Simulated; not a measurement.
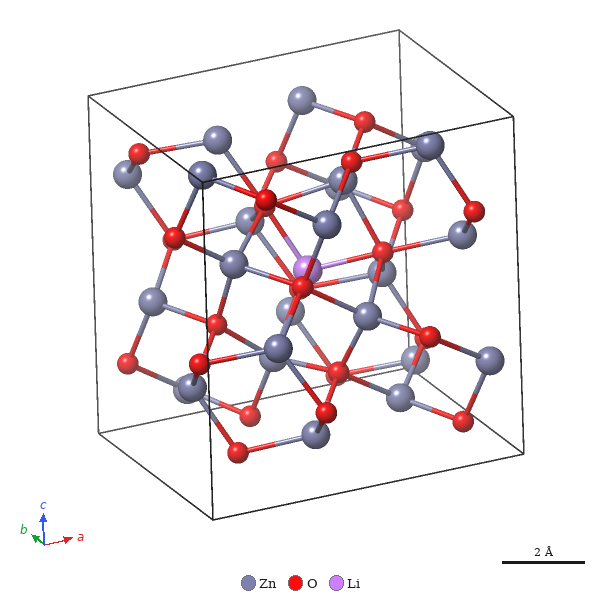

The figure gives a ball-and-stick picture of the atoms, viewed slightly off an axis. The edges of the supercell are marked. The host is ZnO, in a cell of 48 sites, and the cell carries a charge of +1.

**Which defect is modelled here, and what are its neighbours?**

An interstitial lithium atom. It is bonded to three O in a trigonal pyramidal arrangement at about 1.9 Å.

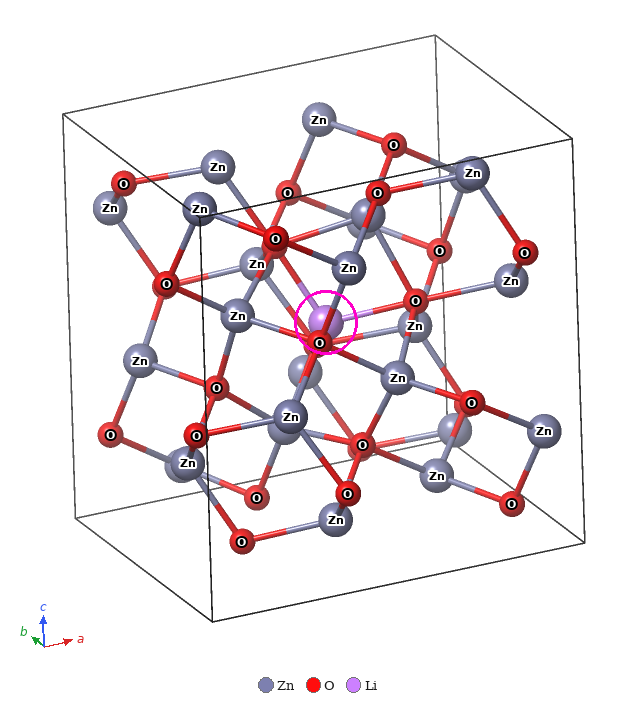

The same cell with a ring at the defect's site.

The atoms were relaxed in the host's cell with DFT PBE, scalar-relativistic, plane waves, PAW.

Cost: the PBE relaxation behind this (49 atoms in its input) took 11 s (wall time) on 4 threads of Arm Neoverse V1, with a peak memory of 0.81 GiB. The machine was shared, so the time is rough. The program was a development build.
